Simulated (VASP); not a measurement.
## Energy of Ac along an even scaling of the cell

System: Ac (Fm-3m, 1 atom in the cell).
Method: Kohn-Sham DFT of a periodic cell, PBE, VASP PAW PBE potentials, recommended, no spin polarisation (VASP 6.6.1).

The 6 runs differ only in the geometry, by an even scaling of the cell at fixed fractional positions. The structure derives from an entry of the Crystallography Open Database.

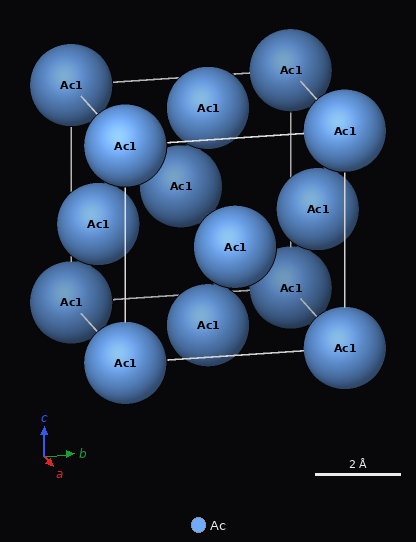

Figure 1. The structure of run 4 (spheres-only view of the cell 4 times as large as that of the calculation, set on its symmetry axes, seen slightly off an axis; atoms are numbered from 1 in the order of the input).

### INCAR of run 4
```
SYSTEM = Ac
PREC = Accurate
ENCUT = 520
EDIFF = 1E-7
ISMEAR = -1
SIGMA = 0.05
LREAL = .FALSE.
LASPH = .TRUE.
NELM = 60
ALGO = Normal
ISIF = 2
LWAVE = .FALSE.
LCHARG = .FALSE.
GGA = PE
NBANDS = 12
```

### KPOINTS of run 4
```
regular mesh
0
G
  9 9 9
  0 0 0
```

### POSCAR of run 4
```
Ac
1.0
    0.0000000000      2.6730866052      2.6730866052
    2.6730866052      0.0000000000      2.6730866052
    2.6730866052      2.6730866052      0.0000000000
Ac
1
Direct
    0.0000000000      0.0000000000      0.0000000000
```

Command:
```bash
cat potpaw_PBE.64/Ac/POTCAR > POTCAR
mpirun -np 1 vasp_std > vasp.out
```

Run 3 has the same physical settings and fractional positions; its lattice vectors (Å) are:
```
   0.000000    2.655500    2.655500
   2.655500    0.000000    2.655500
   2.655500    2.655500    0.000000
```

### Results, with one run withheld

```tsv
run	volume per atom (Å³)	free energy per atom, from the lowest run given (meV)	pressure (GPa)
1	35.953	139.49	8.07
2	36.702	103.90	7.15
3	37.451	?	?
4	38.201	44.90	5.51
5	38.950	20.83	4.79
6	39.699	0.00	4.12
```

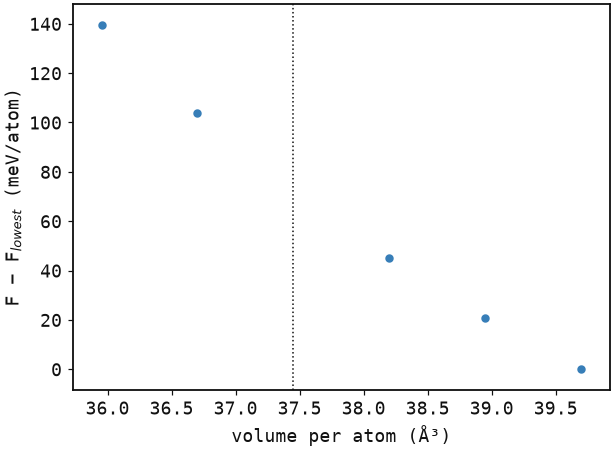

Figure 2. Free energy per atom of the runs given; the dotted line marks run 3.

What should run 3 give?

A cubic polynomial in V^(−2/3) (the Birch–Murnaghan form), fitted to the 5 runs given, misses them by at most 0.01 meV per atom. With x = V^(−2/3) − 0.08869 Å⁻², it reads F = 56.967 + 23414 x + 1.0033e+06 x² − 95692 x³ (meV per atom). At run 3 it gives 72.50 meV per atom, and the run itself gives 72.48. The slope of the fit gives a pressure −dF/dV of 6.30 GPa there, and the run prints 6.30 GPa. The fit has no minimum inside this range.

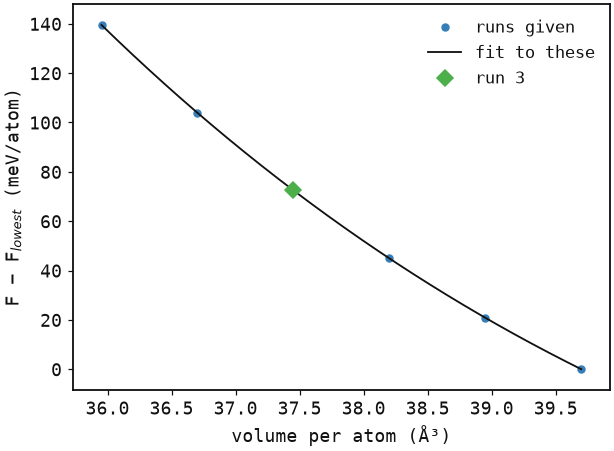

Figure 3. The fit and the withheld run.

### OSZICAR and lines of OUTCAR (run 3)
```
N       E                     dE             d eps       ncg     rms          rms(c)
DAV:   1     0.845822995097E+02    0.84582E+02   -0.43297E+03   840   0.789E+02
DAV:   2     0.232447163131E+01   -0.82258E+02   -0.80464E+02   936   0.200E+02
DAV:   3    -0.371499039458E+01   -0.60395E+01   -0.58621E+01  1340   0.591E+01
DAV:   4    -0.396497833342E+01   -0.24999E+00   -0.24937E+00  1324   0.105E+01
DAV:   5    -0.397452921638E+01   -0.95509E-02   -0.95478E-02  1304   0.151E+00    0.834E+00
DAV:   6    -0.393281044429E+01    0.41719E-01   -0.38862E-02  1388   0.110E+00    0.501E+00
DAV:   7    -0.391228952761E+01    0.20521E-01   -0.57087E-02  1312   0.125E+00    0.294E-01
DAV:   8    -0.391220781006E+01    0.81718E-04   -0.39584E-03  1176   0.461E-01    0.190E-02
DAV:   9    -0.391221133891E+01   -0.35289E-05   -0.15357E-04  1308   0.983E-02    0.792E-03
DAV:  10    -0.391220631636E+01    0.50225E-05   -0.19797E-05  1380   0.266E-02    0.552E-03
DAV:  11    -0.391220746499E+01   -0.11486E-05   -0.22276E-06  1128   0.104E-02    0.136E-03
DAV:  12    -0.391220712867E+01    0.33632E-06   -0.15246E-07  1148   0.297E-03    0.437E-04
DAV:  13    -0.391220706721E+01    0.61457E-07   -0.15348E-08   752   0.118E-03
   1 F= -.39122071E+01 E0= -.39056277E+01  d E =-.131588E-01
[... from OUTCAR:]
  free energy    TOTEN  =        -3.91220707 eV
  energy without entropy =       -3.89904826  energy(sigma->0) =       -3.90562766
 E-fermi :   7.6625     XC(G=0): -10.1782     alpha+bet :-14.5502
  free  energy   TOTEN  =        -3.9122070672 eV
  energy  without entropy=       -3.8990482551  energy(sigma->0) =       -3.90562766
```

Notes: Spin–orbit coupling is left out, which matters for Ac.

Wall times: PBE single point, 9.6 s; PBE equation of state (4 runs), 12 to 13 s each. They ran on one MPI rank of Intel Xeon Platinum 8559C (Emerald Rapids). This isn't a like-for-like benchmark. The hosts were shared, so the times are rough.
